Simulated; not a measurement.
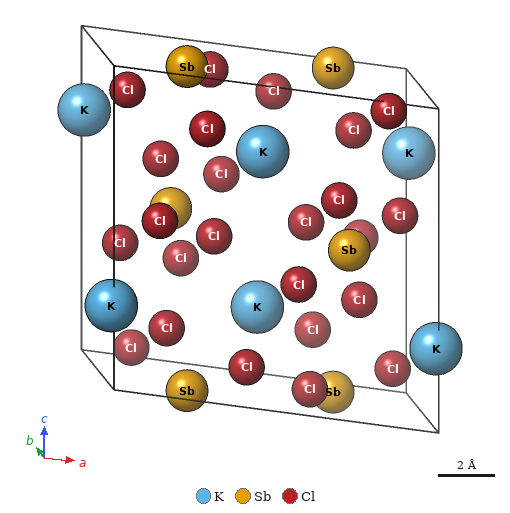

This spheres-only model is shown slightly off an axis. The lines enclose the conventional unit cell; boundary atoms appear with their images.

Description:

Formula: KSbCl$_{6}$. Space group: C2/c (No. 15). Lattice: base-centred monoclinic. It has 32 atoms to the cell (4 K, 4 Sb, 24 Cl). The neighbours of K are twelve Cl in a distorted anticuboctahedral arrangement at about 3.5 to 3.8 Å. Sb is surrounded by six Cl in an octahedral arrangement at about 2.4 Å. Each Cl atom is coordinated by two K and one Sb (about 3.5 to 3.8 Å to K, 2.4 Å to Sb).

Starting structure: a structure listed in the Materials Project. Earlier steps of the study may have refined or changed the cell and positions. The program was used for an electronic-structure calculation on it.

Time and hardware: the run behind this (16 atoms in its input) took 76 s of wall time on one thread of Intel Xeon 6975P-C (Granite Rapids), with a peak memory of 1.9 GiB. The host was shared, and the program was a development build.
